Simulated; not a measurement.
Read the following structure.

```yaml
crystal:
  lattice:
    - [3.15643, 0.00000, 0.00000]
    - [0.00000, 3.15643, 0.00000]
    - [0.00000, 0.00000, 3.15643]
  atoms:
    - { symbol: Ti, position: [0.50000, 0.50000, 0.50000] }
    - { symbol: Al, position: [0.00000, 0.00000, 0.00000] }
```

> Before looking at a picture, describe the arrangement of atoms.

It has the composition TiAl. The lattice is primitive cubic and the space group Pm-3m (No. 221). This arrangement goes by the name caesium chloride (CsCl, B2) type. The cell comprises 1 formula unit: 1 Ti, 1 Al. The Ti atoms are each bonded to eight Al in a cubic arrangement at 2.73 Å. The coordination shell of Al holds eight Ti in a cubic arrangement at 2.73 Å. Some metal-metal contacts may not be counted. The bonds build a three-dimensional framework.

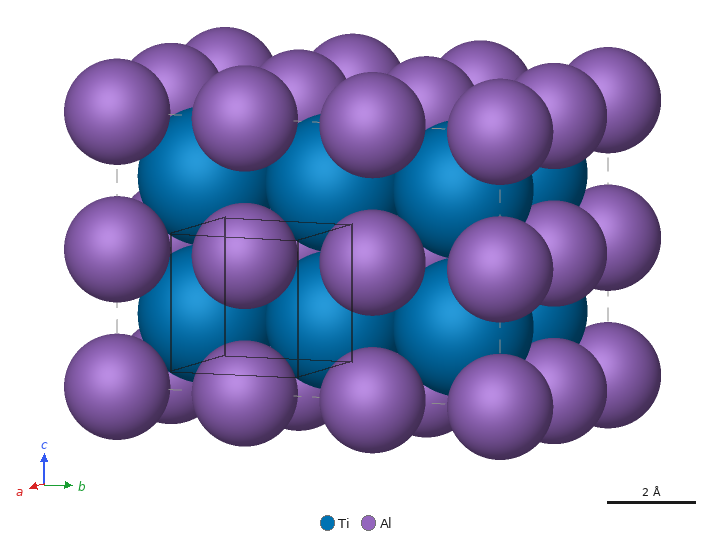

Space-filling drawing of the structure, looking slightly off an axis. The drawing covers 2×3×2 cells, and the solid lines enclose one conventional unit cell. Colours: titanium blue, aluminium purple.

Its origin is a structure listed in the Materials Project, with elements exchanged, so it need not be a known form of the compound. This is the structure after a relaxation with DFT PBEsol, scalar-relativistic, plane waves, PAW.

The PBEsol cell relaxation behind this (2 atoms in its input) took 14 s (wall time) on one thread of Intel Xeon Platinum 8375C (Ice Lake), with a peak memory of 0.41 GiB. Command: `dft run input.yaml --threads 1 --pin off --max-ram 2560MiB --backend cpu --events-out ev --progress --plain --runs-dir out`. The host was shared, and the program was a development build.
